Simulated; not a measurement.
Given this structure:

```cif
data_structure
_symmetry_space_group_name_H-M 'P 1'
_symmetry_Int_Tables_number 1
_cell_length_a 3.2840
_cell_length_b 3.2840
_cell_length_c 3.2840
_cell_angle_alpha 90.000
_cell_angle_beta 90.000
_cell_angle_gamma 90.000
_cell_volume 35.42
loop_
_atom_site_label
_atom_site_type_symbol
_atom_site_fract_x
_atom_site_fract_y
_atom_site_fract_z
_atom_site_occupancy
Zr1 Zr 0.50000 0.50000 0.50000 1
Rh1 Rh 0.00000 0.00000 0.00000 1
```

### Give a crystallographic description of this input.

The compound is ZrRh. The lattice is primitive cubic and the space group Pm-3m (No. 221). Its structure type: caesium chloride (CsCl, B2) type. Counting shared atoms by their share gives 1 Zr, 1 Rh, or 2 atoms. The coordination shell of Zr holds eight Rh in a cubic arrangement at 2.84 Å. Each Rh atom is coordinated by eight Zr in a cubic arrangement at 2.84 Å. Some metal-metal contacts may not be counted. The bonds build a three-dimensional framework.

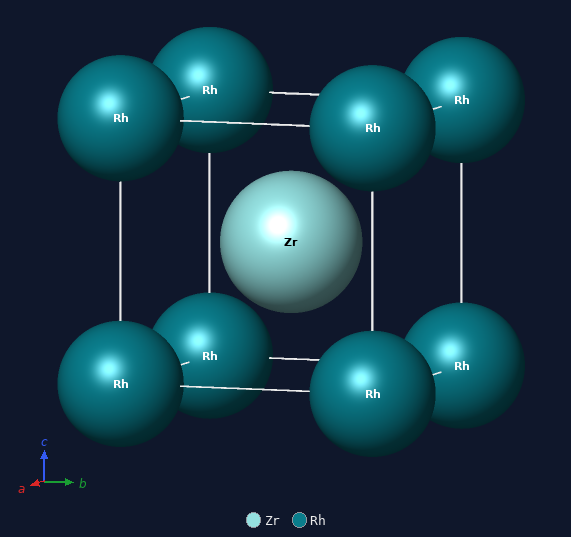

We look at a spheres-only model of the crystal slightly off an axis. Lines trace the edges of the conventional unit cell.

Starting structure: a structure as deposited in the Crystallography Open Database. The cell was then strained or its atoms displaced on purpose. An electronic-structure calculation with the program was run on it.

At this level of theory the cell isn't at rest (stretched, at -5 GPa), so its distances can differ from those at equilibrium, the more so the softer the solid.

Time and hardware: the run behind this (2 atoms in its input) took 8.8 s of wall time on one thread of Arm Neoverse V1, with a peak memory of 0.46 GiB. Command: `dft run input.yaml --threads 1 --pin off --max-ram 3072MiB --backend cpu --events-out ev --progress --plain --runs-dir out`. The host was shared, so the time is rough. The program was a development build.
